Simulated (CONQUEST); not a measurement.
## Energy of WS2 along an even scaling of the cell

System: WS2 (12 atoms in the cell).
Method: Kohn-Sham DFT of a periodic cell, PBE, PseudoDojo NC PBE, no spin polarisation (CONQUEST 1.3).

The 7 runs differ only in the geometry, by an even scaling of the cell at fixed fractional positions. The structure derives from an entry of the Crystallography Open Database.

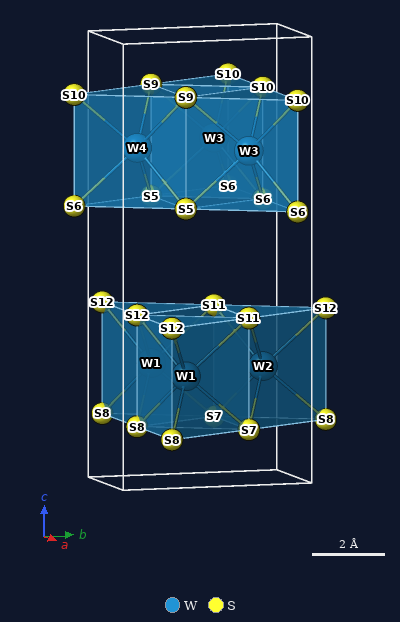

Figure 1. The structure of run 4 (polyhedral view of the cell of the calculation, seen slightly off an axis; polyhedra are completed across the faces of the cell; atoms are numbered from 1 in the order of the input).

### Input of run 4
```
IO.Title WS2
IO.Coordinates coords.dat
IO.FractionalAtomicCoords T
IO.Iprint 2
IO.Iprint_init 1
General.NumberOfSpecies 2
General.PseudopotentialType hamann
AtomMove.TypeOfRun static
AtomMove.FullStress T
Grid.PointsAlongX 32
Grid.PointsAlongY 60
Grid.PointsAlongZ 120
DM.SolutionMethod diagon
Diag.MPMesh T
Diag.GammaCentred T
Diag.MPMeshX 8
Diag.MPMeshY 5
Diag.MPMeshZ 3
Diag.kT 0.00183747
minE.SCTolerance 1e-6
SC.MaxIters 100
IO.AtomChargeOutput T
SC.KerkerPreCondition T
SC.KerkerFactor 0.3
SC.LinearMixingFactor 0.3
%block ChemicalSpeciesLabel
1 183.850 W
2 32.070 S
%endblock
```

Command:
```bash
OMP_NUM_THREADS=1 Conquest
```

Lattice vectors (Å) and fractional positions of run 4:
```
   3.180000    0.000000    0.000000
   0.000000    5.507922    0.000000
   0.000000    0.000000   12.500000
W   0.000000  0.333333  0.250000
W   0.500000  0.833333  0.250000
W   0.000000  0.666667  0.750000
W   0.500000  0.166667  0.750000
S   0.000000  0.333333  0.625000
S   0.500000  0.833333  0.625000
S   0.000000  0.666667  0.125000
S   0.500000  0.166667  0.125000
S   0.000000  0.333333  0.875000
S   0.500000  0.833333  0.875000
S   0.000000  0.666667  0.375000
S   0.500000  0.166667  0.375000
```

Run 5 has the same physical settings and fractional positions; its lattice vectors (Å) are:
```
   3.201060    0.000000    0.000000
   0.000000    5.544399    0.000000
   0.000000    0.000000   12.582784
```

### Results, with one run withheld

```csv
run,volume per atom (Å³),"free energy per atom, from the lowest run given (meV)",pressure (GPa),gap on the mesh (eV)
1,17.150,112.10,20.33,1.10
2,17.515,71.12,15.62,1.13
3,17.880,40.35,11.52,1.15
4,18.245,18.69,7.55,1.17
5,18.610,?,?,?
6,18.975,0.00,0.96,1.15
7,19.340,1.22,−1.99,1.14
```

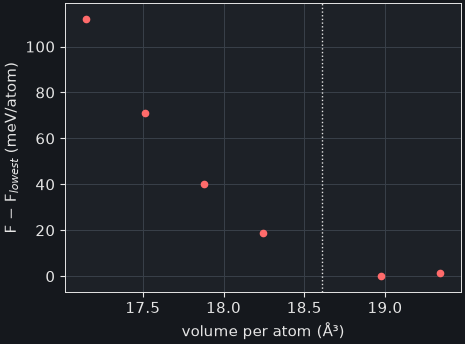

Figure 2. Free energy per atom of the runs given; the dotted line marks run 5.

Fit the runs given and predict run 5.

A cubic polynomial in V^(−2/3) (the Birch–Murnaghan form), fitted to the 6 runs given, misses them by at most 0.06 meV per atom. With x = V^(−2/3) − 0.14476 Å⁻², it reads F = 23.19 + 9946.7 x + 1.0518e+06 x² + 2.486e+05 x³ (meV per atom). At run 5 it gives 5.56 meV per atom, and the run itself gives 5.49. The slope of the fit gives a pressure −dF/dV of 4.07 GPa there, and the run prints 4.08 GPa. The fit has its minimum at 19.085 Å³ per atom, where V d²F/dV² gives 153 GPa. Cell shape and fractional positions are held, so this is the stiffness under even scaling; the relaxed bulk modulus wasn't computed and can be far lower in a crystal of layers, chains or molecules like this one. The gap on the mesh lies between 1.10 eV (run 1) and 1.17 eV (run 4); run 5 has 1.16 eV. These are gaps of this functional on this mesh, which can miss the band edges; they aren't the measured gap.

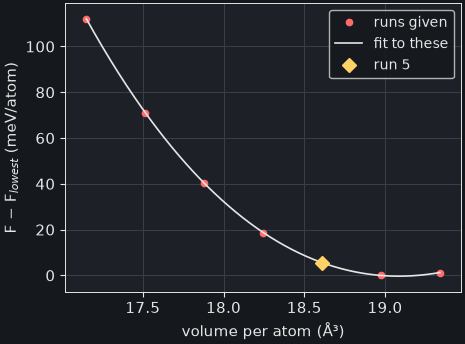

Figure 3. The fit and the withheld run.

### Some lines of the output (run 5)
```
[...]
          DFT Total Energy                 :      -391.826912626387298 Ha
          DFT Total Energy                 :      -391.867315754352035 Ha
          DFT Total Energy                 :      -391.872178825215997 Ha
          DFT Total Energy                 :      -391.871966808663274 Ha
          DFT Total Energy                 :      -391.872756470127513 Ha
          DFT Total Energy                 :      -391.872742539053718 Ha
          DFT Total Energy                 :      -391.873010939186543 Ha
          DFT Total Energy                 :      -391.873023064418646 Ha
          DFT Total Energy                 :      -391.873028794400739 Ha
          DFT Total Energy                 :      -391.873033226142695 Ha
          DFT Total Energy                 :      -391.873033414719089 Ha
          DFT Total Energy                 :      -391.873033638777031 Ha
      |* DFT total energy        =      -391.873033638777031 Ha
    force: Average pressure:      4.08374955 GPa
```

Notes: Points of doubt noted for this run: small atomic basis. Spin–orbit coupling is left out, which matters for W. With a small basis of atomic orbitals these values can differ much from converged plane-wave results.

Time and hardware: 7 timed runs behind this (PBE equation of state) took 1.7 to 2.2 min of wall time each (median 2 min), on one thread of Intel Xeon Platinum 8488C (Sapphire Rapids). The hosts were shared with other jobs.
